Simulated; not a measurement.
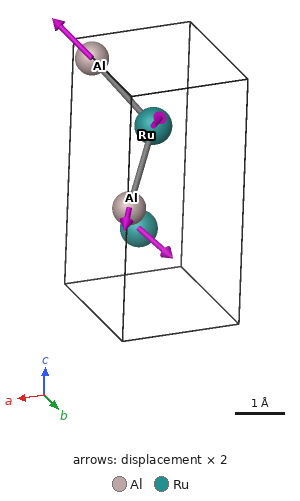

This is a relaxation of a crystal of AlRu (set up in P1). The starting structure is drawn; purple arrows show the displacements (the part carried along by the change of the cell is left out), magnified 2 times.

A ball-and-stick model of the cell of the calculation, reduced to other axes, seen from a free direction. Lengths and directions refer to the drawn axes.

Case: all atoms moved at random, sigma 0.4 Å for each component, cell strained at random, sigma 0.06; relaxed back.

Level of theory: DFT PBEsol, scalar-relativistic, plane waves, PAW. (plane-wave cutoff 420 eV; k-point mesh 12 × 12 × 6; occupations gaussian; smearing width 0.15 eV; no spin polarisation; cell and atoms relaxed; force threshold 0.01 eV/Å; at most 80 steps)

Q: What happened in the run?

A: After 6 accepted moves (8 points after the start) the energy has fallen by 1797 meV per atom. The largest force component goes from 11 to 0.00033 eV/Å. Pressure: 67.00 GPa at the start and 0.01 GPa at the end. At 2 points the geometry stayed and the basis and grid were re-selected for the new cell (energy shift of 2.6 meV per atom at most each time). The largest move relative to the cell is that of an Al atom, 0.60 Å along [2 −3 1]. By element the largest moves are Al 0.60 Å, Ru 0.55 Å. Cell: a 2.915 → 2.975 Å (+2.1 %), b 2.950 → 2.976 Å (+0.9 %), c 5.892 → 5.953 Å (+1.0 %), α 85.5° → 90.0°, β 81.7° → 90.0°, γ 80.7° → 90.0°. Volume +6.7 %. Among the contacts that change: Al–Ru 3.425 → 2.577 Å, Al–Ru 3.293 → 2.577 Å, Al–Ru 1.891 → 2.577 Å, Al–Ru 1.952 → 2.577 Å. New near contacts form, among them: Al–Ru (3.19 → 2.58 Å), Al–Ru (3.29 → 2.58 Å), Al–Ru (3.43 → 2.58 Å). Bond angles that change, for instance: Ru–Al–Ru 143.0° → 180.0°, Al–Ru–Al 106.1° → 70.5°, Al–Ru–Al 148.8° → 180.0°. The space group (tolerance 0.01 Å) goes from P1 (No. 1) to Pm-3m (No. 221). The run took 8.5 min on 1 thread of Arm Neoverse V1, with other jobs on the host, peak memory 0.74 GiB.
